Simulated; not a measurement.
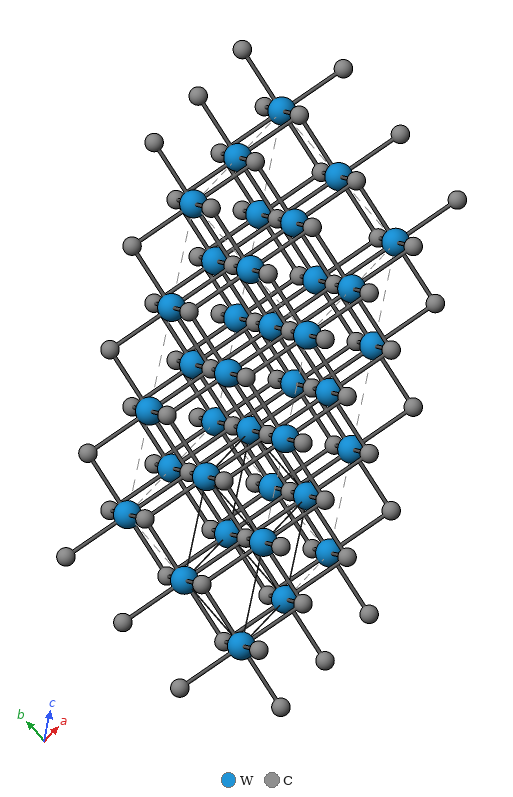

This ball-and-stick model is shown from a general direction. One simulation cell is drawn solid; the view covers 2×2×3 cells. A few atoms beyond the faces are included.

Input for the calculation:
```yaml
crystal:
  lattice:
    - [0.0, 2.1900108577, 2.1900108577]
    - [2.1462106405, 0.0, 2.1900108577]
    - [2.1462106405, 2.1900108577, 0.0]
  atoms:
    - { symbol: W, position: [0.0, 0.0, 0.0] }
    - { symbol: C, position: [0.5, 0.5, 0.5] }
basis:
  ecutwfc: 420
kpoints:
  mp_grid: { grid: [24, 24, 24] }
hamiltonian:
  xc: pbe
scf:
  occupations: { method: gaussian, width: 0.15 }
output:
  forces: true
  stress: true
  eigenvalues: true
  write_density: true
  write_potential: true
  elf: true
  volumetric_format: npy
```
Run as:
```sh
dft run input.yaml --threads 1 --pin off --max-ram 2560MiB --backend cpu --events-out ev --progress --plain --runs-dir out
```

Results below were computed with DFT PBE, scalar-relativistic, plane waves, PAW; the settings were a basis cut at 420 eV, k-point mesh 24×24×24, Gaussian smearing of 0.15 eV, no spin polarisation.

**Metal or not?**

No gap: in this calculation bands cross the Fermi level.

**Which way would the volume go on relaxing?**

The computed pressure is 8.1 GPa (compressed: it would expand). The stress isn't hydrostatic: its largest component is 16.7 GPa in size.

Origin of the cell: a structure listed in the Materials Project. The cell was then strained or its atoms displaced on purpose. It went into a calculation with the program.

At this level of theory the cell isn't at rest (compressed, at 8 GPa), so its distances can differ from those at equilibrium, the more so the softer the solid.

The PBE single point behind this (2 atoms in its input) took 29 s of wall time on one thread of Arm Neoverse V1, with a peak memory of 0.58 GiB. The host was shared, so the time is rough. The program was a development build.
